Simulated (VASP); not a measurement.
System: WO₃, space group Pm-3m (No. 221).

The given structure:
```yaml
crystal:
  lattice:
    - [3.83337, 0.00000, 0.00000]
    - [0.00000, 3.83337, 0.00000]
    - [0.00000, 0.00000, 3.83337]
  atoms:
    - { symbol: W, position: [0.00000, 0.00000, 0.00000] }
    - { symbol: O, position: [0.50000, 0.00000, 0.00000] }
    - { symbol: O, position: [0.00000, 0.50000, 0.00000] }
    - { symbol: O, position: [0.00000, 0.00000, 0.50000] }
```

How it was computed, with VASP 6.6.1: plane-wave DFT, no spin polarisation; elastic constants in Voigt order on the axes of the given cell. Level: PBE.

- k mesh: 5×5×5
- occupations: Gaussian
- smearing width: 0.02 eV
- potentials: VASP PAW PBE potentials, recommended
- wave cutoff: 600 eV
- read at: relaxed cell

The cell shown is the relaxed one, at which the result was read.

Describe the result: the sound velocities against the direction of travel in the xy and xz planes, from the elastic constants and the density.

Along x the longitudinal wave runs at 9.45 km/s and the transverse ones at 3.16 and 3.16 km/s, the same along y and z; along x + y they run at 7.60, 6.44 and 3.16 km/s (density 6.83 g/cm³). Over all directions E runs from 187 to 604 GPa, a ratio of 3.2, a strong anisotropy. E is 604 GPa along x, y and z alike, and 187 GPa along the body diagonal x + y + z. The Hill averages are K = 232 GPa and G = 126 GPa; K/G = 1.84.

Stiffness matrix C (GPa), Voigt order:
```tsv
	xx	yy	zz	yz	xz	xy
xx	610.1	42.8	42.8	0.0	0.0	0.0
yy	42.8	610.1	42.8	0.0	0.0	0.0
zz	42.8	42.8	610.1	0.0	0.0	0.0
yz	0.0	0.0	0.0	68.3	0.0	0.0
xz	0.0	0.0	0.0	0.0	68.3	0.0
xy	0.0	0.0	0.0	0.0	0.0	68.3
```

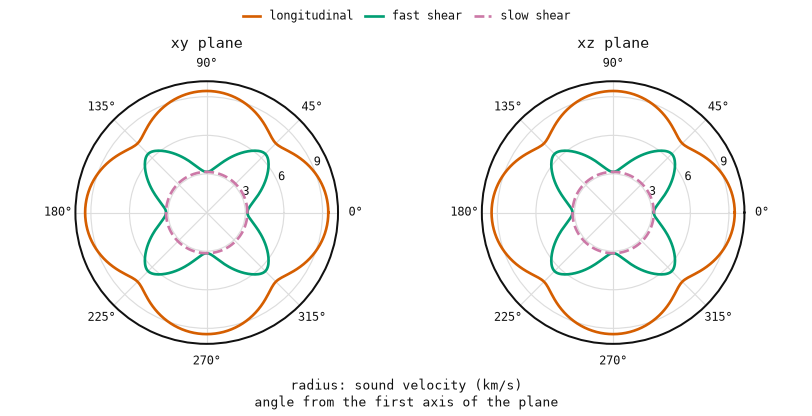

Keep in mind: imaginary modes.

Timing: the PBE elastic-constant run behind this (4 atoms in its input) took 6.8 min (wall time) on one MPI rank of Intel Xeon Platinum 8259CL (Skylake/Cascade Lake). Command: `mpirun -np 1 vasp_std > vasp.out`. The host was shared, so the time is rough.
